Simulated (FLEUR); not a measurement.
## Energy of SrCl2 along an even scaling of the cell

System: SrCl2 (Fm-3m, 3 atoms in the cell).
Method: Kohn-Sham DFT of a periodic cell, PBEsol, all-electron, no spin polarisation (FLEUR MaX-R8.1 (later development tree)).

The 7 runs differ only in the geometry, by an even scaling of the cell at fixed fractional positions. The structure derives from an entry of the Crystallography Open Database.

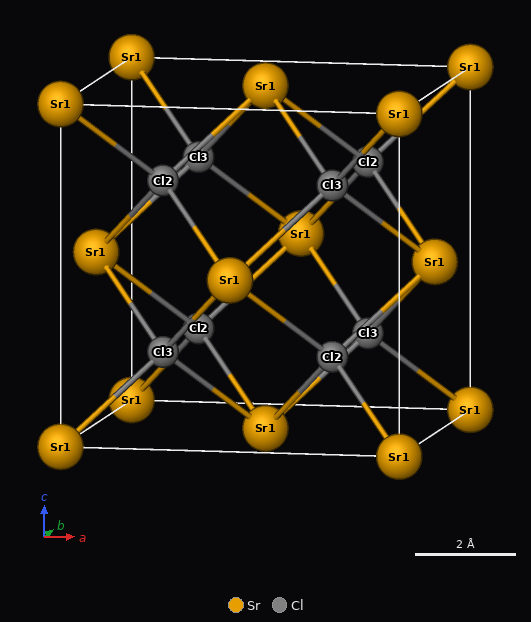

Figure 1. The structure of run 4 (ball-and-stick view of the cell 4 times as large as that of the calculation, set on its symmetry axes, seen slightly off an axis; atoms are numbered from 1 in the order of the input). An atom can appear more than once, as a periodic image.

## Input of run 4
```
<?xml version="1.0" encoding="UTF-8" standalone="no"?>
<fleurInput fleurInputVersion="0.39">
   <comment>
      SrCl2                                                                                               
   </comment>
   <calculationSetup>
      <cutoffs Kmax="4.1" Gmax="12.7" GmaxXC="12.7" numbands="0"/>
      <scfLoop itmax="60" minDistance="0.00001" maxIterBroyd="15" imix="Anderson" alpha="0.05" precondParam="0.0" spinf="2.0" sdNocoIR="T"/>
      <coreElectrons ctail="T" frcor="F" kcrel="0" coretail_lmax="0"/>
      <xcFunctional name="PBEs" relativisticCorrections="F"/>
      <magnetism jspins="1"/>
      <soc l_soc="F" theta="0.0" phi="0.0" spav="F"/>
      <expertModes spex="0" secvar="F"/>
      <geometryOptimization l_f="T" forcealpha="1.0" forcemix="BFGS" epsdisp="0.0005" epsforce="0.0002"/>
      <ldaU l_linMix="F" mixParam="0.05" spinf="1.0"/>
   </calculationSetup>
   <cell>
      <bzIntegration valenceElectrons="24.0" mode="hist" fermiSmearingEnergy="0.00183747">
         <kPointListSelection listName="default-1"/>
         <!-- k-points included here -->
         <xi:include xmlns:xi="http://www.w3.org/2001/XInclude" href="kpts.xml"> </xi:include>
      </bzIntegration>
      <!-- symmetry operations included here -->
      <xi:include xmlns:xi="http://www.w3.org/2001/XInclude" href="sym.xml"> </xi:include>
      <bulkLattice scale="1.0">
         <bravaisMatrix>
            <row-1>    0.0000000000000000     6.5920261267484097     6.5920261267484097</row-1>
            <row-2>    6.5920261267484097     0.0000000000000000     6.5920261267484097</row-2>
            <row-3>    6.5920261267484097     6.5920261267484097     0.0000000000000000</row-3>
         </bravaisMatrix>
      </bulkLattice>
   </cell>
   <atomSpecies>
      <species name="Strontium (Sr)" element="Sr" atomicNumber="38">
         <mtSphere radius="2.65" gridPoints="879" logIncrement="0.014"/>
         <atomicCutoffs lmax="10" lnonsphr="10"/>
         <electronConfig flipSpins="F">
            <coreConfig>(1s1/2) (2s1/2) (2p1/2) (2p3/2) (3s1/2) (3p1/2) (3p3/2) (3d3/2) (3d5/2)</coreConfig>
            <valenceConfig>(4s1/2) (4p1/2) (4p3/2) (5s1/2)</valenceConfig>
         </electronConfig>
         <energyParameters s="5" p="4" d="4" f="4"/>
         <lo type="SCLO" l="0" n="4" eDeriv="0"/>
         <lo type="HELO" l="1" n="5" eDeriv="0"/>
         <lo type="HELO" l="1" n="5" eDeriv="1"/>
         <lo type="SCLO" l="2" n="4" eDeriv="2"/>
         <lo type="SCLO" l="3" n="4" eDeriv="2"/>
      </species>
      <species name="Chlorine (Cl)" element="Cl" atomicNumber="17">
         <mtSphere radius="2.48" gridPoints="847" logIncrement="0.014"/>
         <atomicCutoffs lmax="10" lnonsphr="10"/>
         <electronConfig flipSpins="F">
            <coreConfig>(1s1/2) (2s1/2) (2p1/2) (2p3/2)</coreConfig>
            <valenceConfig>(3s1/2) (3p1/2) (3p3/2)</valenceConfig>
            <stateOccupation state="(3p1/2)" spinUp="0.833333" spinDown="0.833333"/>
            <stateOccupation state="(3p3/2)" spinUp="1.666667" spinDown="1.666667"/>
         </electronConfig>
         <energyParameters s="3" p="3" d="3" f="4"/>
         <lo type="SCLO" l="0" n="3" eDeriv="2"/>
         <lo type="SCLO" l="1" n="3" eDeriv="2"/>
         <lo type="SCLO" l="2" n="3" eDeriv="2"/>
         <lo type="SCLO" l="3" n="4" eDeriv="2"/>
      </species>
   </atomSpecies>
   <atomGroups>
      <atomGroup species="Strontium (Sr)">
         <relPos label="                   1">.0000000000 .0000000000 .0000000000</relPos>
         <force calculate="T" relaxXYZ="TTT"/>
      </atomGroup>
      <atomGroup species="Chlorine (Cl)">
         <relPos label="                   2">-1.000/4.000 -1.000/4.000 -1.000/4.000</relPos>
         <relPos label="                   3">1.000/4.000 1.000/4.000 1.000/4.000</relPos>
         <force calculate="T" relaxXYZ="TTT"/>
      </atomGroup>
   </atomGroups>
   <output dos="F" band="F" slice="F">
      <checks vchk="F" cdinf="F"/>
      <bandDOS minEnergy="-.5*Htr" maxEnergy="0.5*Htr" sigma="0.015" storeEVData="T"/>
      <vacuumDOS vacdos="F" integ="F" star="F" nstars="0" locx1="0.0" locy1="0.0" locx2="0.0" locy2="0.0" nstm="0" tworkf="0.0"/>
      <unfoldingBand unfoldBand="F" supercellX="1" supercellY="1" supercellZ="1"/>
      <plotting iplot="0" polar="F">
         <plot TwoD="T" vec1="  1.0  0.0  0.0" vec2="  0.0  1.0  0.0" vec3="  0.0  0.0  1.0" zero="  0.0  0.0  0.0" file="plot"/>
      </plotting>
      <chargeDensitySlicing numkpt="0" minEigenval="0.0" maxEigenval="0.0" nnne="0" pallst="F"/>
      <specialOutput eonly="F"/>
      <moessbauerParams electricFieldGradient="T" isomerShift="T" coreHyperfine="T" valenceHyperfine="T"/>
      <magneticCircularDichroism mcd="F" energyLo="-10.0" energyUp="0.0"/>
   </output>
  <!-- We include the file relax.xml here to enable relaxations (see documentation) -->
  <xi:include xmlns:xi="http://www.w3.org/2001/XInclude" href="relax.xml"> <xi:fallback/> </xi:include>
</fleurInput>
```

Command:
```bash
inpgen -f crystal.txt -profile fastHighL; mpirun -n 4 fleur_MPI -pe_per_kpt 1
```

Run 3 has the same physical settings and fractional positions; its lattice vectors (Å) are:
```
   0.000000    3.464938    3.464938
   3.464938    0.000000    3.464938
   3.464938    3.464938    0.000000
```

## Results, with one run withheld

| run | volume per atom (Å³) | free energy per atom, from the lowest run given (meV) | gap on the mesh (eV) |
| --- | --- | --- | --- |
| 1 | 26.601 | 3.07 | 5.41 |
| 2 | 27.167 | 0.00 | 5.33 |
| 3 | 27.733 | ? | ? |
| 4 | 28.299 | 2.37 | 5.18 |
| 5 | 28.865 | 7.23 | 5.11 |
| 6 | 29.431 | 14.16 | 5.03 |
| 7 | 29.997 | 22.97 | 4.96 |

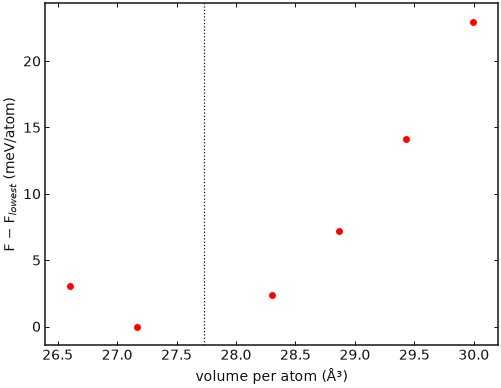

Figure 2. Free energy per atom of the runs given; the dotted line marks run 3.

What should run 3 give?

A cubic polynomial in V^(−2/3) (the Birch–Murnaghan form), fitted to the 6 runs given, misses them by at most 0.01 meV per atom. With x = V^(−2/3) − 0.10755 Å⁻², it reads F = 2.7343 − 2751.4 x + 5.9753e+05 x² + 1.5312e+06 x³ (meV per atom). At run 3 it gives −0.13 meV per atom, and the run itself gives −0.12. The fit has its minimum at 27.473 Å³ per atom, where V d²F/dV² gives 38 GPa: the bulk modulus at this level, since symmetry fixes the shape and the positions. The gap on the mesh goes, without turning, from 5.41 eV in run 1 to 4.96 eV in run 7; run 3 has 5.25 eV. These are gaps of this functional on this mesh, which can miss the band edges; they aren't the measured gap.

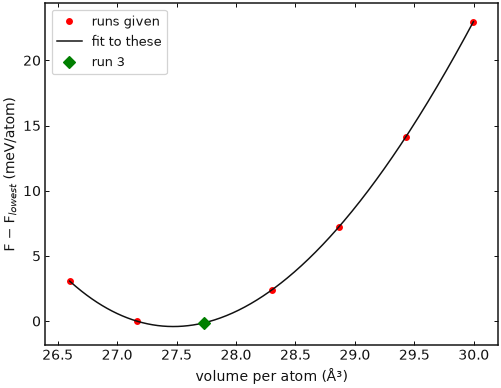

Figure 3. The fit and the withheld run.

## Output (run 3)
```
Welcome to FLEUR        (www.flapw.de)
      MaX-Release 8.1          (www.max-centre.eu)

 ========== k-point set info ==========
 Selected k-point list: default-1
 k-point list type: mesh
 7 x 7 x 7
 Number of k points: 20

 ------------Calculation Setup---------------------------
 Number of MPI-tasks      :            4
 Number of PE/node        :            4
 Number of OMP-threads    :            1
 Using exactly            1  PE per kpt
 Using exactly            1  PE per kpt
 Using exactly            1  PE per kpt
 Using exactly            1  PE per kpt
 k-points in parallel     :            4
 pe's per k-point         :            1
 No of k-point loops      :            5
 Eigenvalue solver        :       lapack
 Number of basis functions:          768
 Approximate size of matrices (H+S) per k-point:         0.009 GB
 --------------------------------------------------------

 Iteration:     1   Distance:       4.41590812 me/bohr^3

 Iteration:     2   Distance:       3.97259077 me/bohr^3

 Iteration:     3   Distance:       1.70637125 me/bohr^3

 Iteration:     4   Distance:       0.58316691 me/bohr^3

 Iteration:     5   Distance:       0.32356128 me/bohr^3

 Iteration:     6   Distance:       0.16426217 me/bohr^3

 Iteration:     7   Distance:       0.10910639 me/bohr^3

 Iteration:     8   Distance:       0.01426878 me/bohr^3

 Iteration:     9   Distance:       0.01344360 me/bohr^3

 Iteration:    10   Distance:       0.00109802 me/bohr^3

 Iteration:    11   Distance:       0.00043414 me/bohr^3

 Iteration:    12   Distance:       0.00012401 me/bohr^3

 Iteration:    13   Distance:       0.00003528 me/bohr^3

 Iteration:    14   Distance:       0.00001253 me/bohr^3

 Iteration:    15   Distance:       0.00000136 me/bohr^3

 ********************************************************************
 Run finished successfully
 Stop message:
   all done
 ********************************************************************
```

Wall-clock times with 3 atoms in the input: PBEsol equation of state (6 runs), 23 to 27 s each; PBEsol single point, 33 s. They ran on 4 MPI ranks of Arm Neoverse V1. Each time covers all that its run computed. The hosts were shared with other jobs, which can slow a run.
